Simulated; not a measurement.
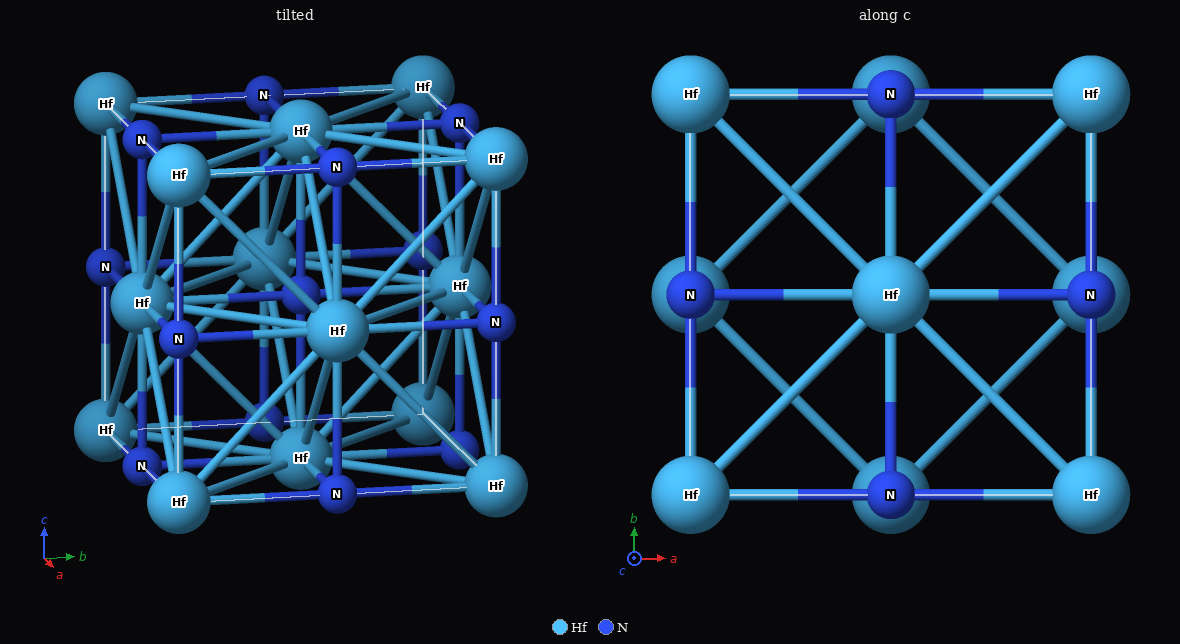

A ball-and-stick rendering, viewed slightly off an axis and along the c axis. The parallelepiped is the drawn cell (a repeat of the simulation cell).

HfN, a = 4.50 Å, b = 4.50 Å, c = 4.64 Å, α = 90.00°, β = 90.00°, γ = 90.00°.

Computational set-up: DFT PBEsol, scalar-relativistic, plane waves, PAW, a kinetic-energy cutoff of 420 eV, k-points about 0.12 Å⁻¹ apart, Gaussian smearing of 0.1 eV, no spin polarisation.

**Is it conducting or gapped at this level?**

No gap: in this calculation bands cross the Fermi level.

**Give the pressure and its sign.**

The computed pressure is -7.4 GPa (stretched: it would shrink). The stress isn't hydrostatic: its largest component is 16.2 GPa in size.

The model was built from a structure listed in the Materials Project. Later steps of the study changed the cell or its atoms. The program was used for an electronic-structure calculation on it.

At this level of theory the run's own cell isn't at rest (stretched, at -7 GPa), so its distances can differ from those at equilibrium, the more so the softer the solid.

Time and hardware: the PBEsol single point behind this (4 atoms in its input) took 59 s of wall time on one thread of Intel Xeon at 2.5 GHz (Skylake/Cascade Lake), with a peak memory of 0.65 GiB. The host was shared with other jobs. The program was a development build.
